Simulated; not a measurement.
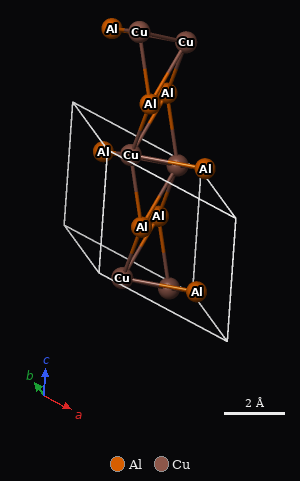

A scan of crystalline Al$_{2}$Cu (I4/mcm): the cell is strained along y alone, with the atoms kept at their fractional coordinates. x, y and z are the Cartesian axes of the input. The picture shows the reference cell. A ball-and-stick model of the cell of the calculation, repeated 1 × 1 × 2 with one cell outlined, seen slightly off an axis.

Level of theory: DFT PBE, scalar-relativistic, plane waves, PAW. Settings: plane-wave cutoff 420 eV; k-point mesh 12 × 12 × 12; occupations gaussian; smearing width 0.15 eV; no spin polarisation. Energies (free energies at the smearing named) are counted from the relaxed crystal.

Input
```yaml
crystal:
  lattice:
    - [-3.0261888737, 3.0261888737, 2.4416174552]
    - [3.0261888737, -3.0261888737, 2.4416174552]
    - [3.0261888737, 3.0261888737, -2.4416174552]
  atoms:
    - { symbol: Al, position: [0.1587211841, 0.6587211841, 0.8174423681] }
    - { symbol: Al, position: [0.6587211841, 0.8412788159, 0.5] }
    - { symbol: Al, position: [0.8412788159, 0.3412788159, 0.1825576319] }
    - { symbol: Al, position: [0.3412788159, 0.1587211841, 0.5] }
    - { symbol: Cu, position: [0.75, 0.75, 0.0] }
    - { symbol: Cu, position: [0.25, 0.25, 0.0] }
basis:
  ecutwfc: 420
kpoints:
  mp_grid: { grid: [12, 12, 12] }
hamiltonian:
  xc: pbe
scf:
  occupations: { method: gaussian, width: 0.15 }
output:
  forces: true
  stress: true
  eigenvalues: true
```

Command:
```bash
dft run input.yaml --threads 1 --pin off --max-ram 2560MiB --backend cpu --events-out ev --progress --plain --runs-dir out
```

What energies does the calculation give (the strain: −0.040, −0.020, 0.000, 0.010, 0.030, 0.040)?

| strain | ΔE (meV/atom) |
| --- | --- |
| −0.040 | 15.2 |
| −0.020 | 3.8 |
| 0.000 | 0.0 |
| 0.010 | 0.7 |
| 0.030 | 6.7 |
| 0.040 | 12.0 |

Of the computed points the lowest is at the strain 0.00, 0.0 meV/atom. The end points stand at 15.2 meV/atom (−0.04) and 12.0 meV/atom (0.04). The curvature at zero strain, (1/V) d²E/dε², is about 180 GPa; it is C₂₂ with clamped ions. The distortion takes the space group from I4/mcm to Ibam. At the strain −0.04 the cell of the drawing goes a 4.927 → 4.854 Å, b 4.927 → 4.854 Å, c 4.927 → 4.854 Å, α 104.2° → 102.9°, β 104.2° → 106.5°, γ 120.6° → 119.6°.

The computed profile:

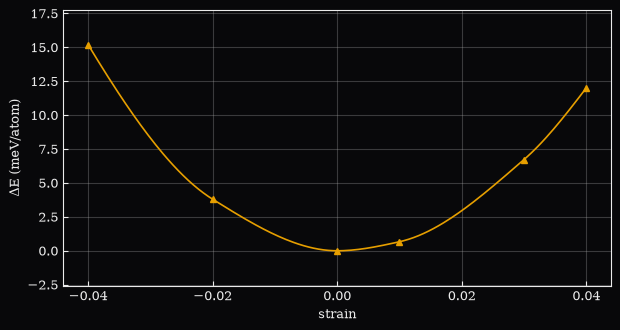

Run times: 6 of the runs behind this (PBE single point; inputs of 6 atoms) took 32 to 79 s of wall time each (median 58 s), on one thread of AMD EPYC 7R43 (Zen 3). The hosts were shared with other jobs. The program was a development build.
